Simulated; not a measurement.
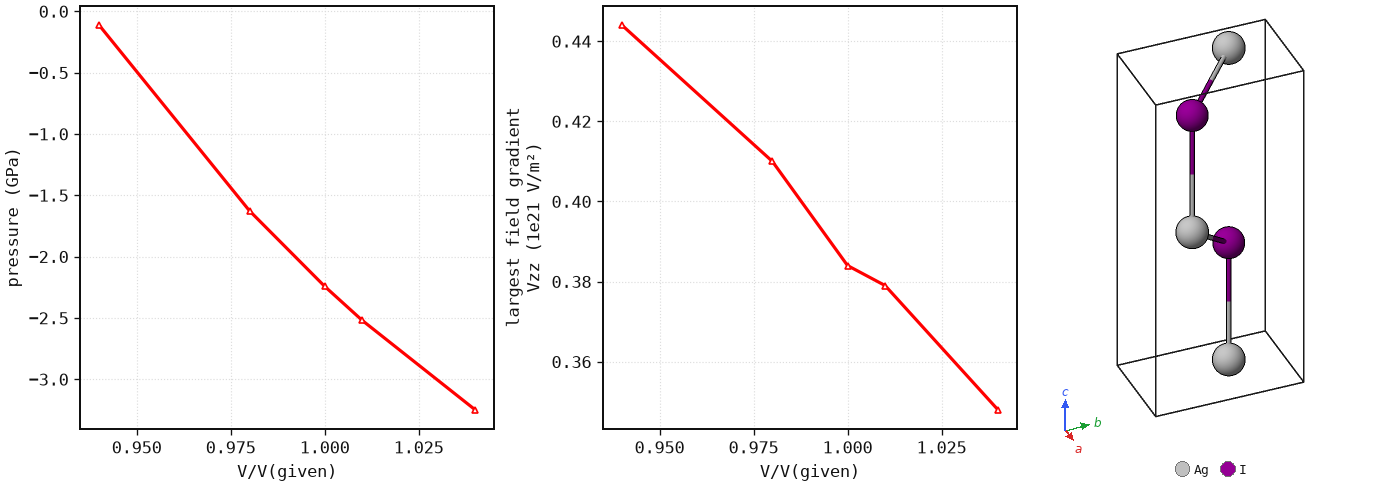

How it was computed, with an electronic-structure code: periodic Kohn-Sham DFT of a crystal at fixed atoms, scaled to the stated factor times the given cell; pressure positive in compression. Level: LDA.

method frozen-core PAW; relativity scalar; k mesh 8×8×4; occupations Fermi–Dirac; smearing width 0.02 eV; wave cutoff 420 eV; PAW set soft_2.

Cell as given: a = 4.580 Å, b = 4.580 Å, c = 7.510 Å, α = 90.00°, β = 90.00°, γ = 120.00°; 4 atoms.

**Figure.** Pressure and largest field gradient Vzz against V/V(given) for AgI, space group P6_3mc (No. 186). The conventional cell is drawn beside the plot.

V(given) is 34.11 Å³/atom.

The pressure falls from −0.113 GPa at V/V(given) 0.94 to −3.249 GPa at 1.04. The largest field gradient Vzz falls from 0.444 1e21 V/m² at V/V(given) 0.94 to 0.348 1e21 V/m² at 1.04.

Note: PAW files made with PBE; field gradient without spin-orbit coupling on heavy atoms; no spin-orbit coupling on heavy atoms; the volumes run don't bracket the minimum of the energy, so any equilibrium value is extrapolated; the atomic fractions, and in a volume scan the shape, are frozen while scaling, which makes layered, chain and framework solids too stiff.

Timing: 5 timed runs behind this (inputs of 4 atoms) took 18 to 94 s of wall time each (median 19 s), on one thread of Arm Neoverse V1. Launch command: `dft run input.yaml --threads 1 --pin off --max-ram 4096MiB --backend cpu --events-out ev --progress --plain --runs-dir out`. The hosts were shared, and the program was a development build.
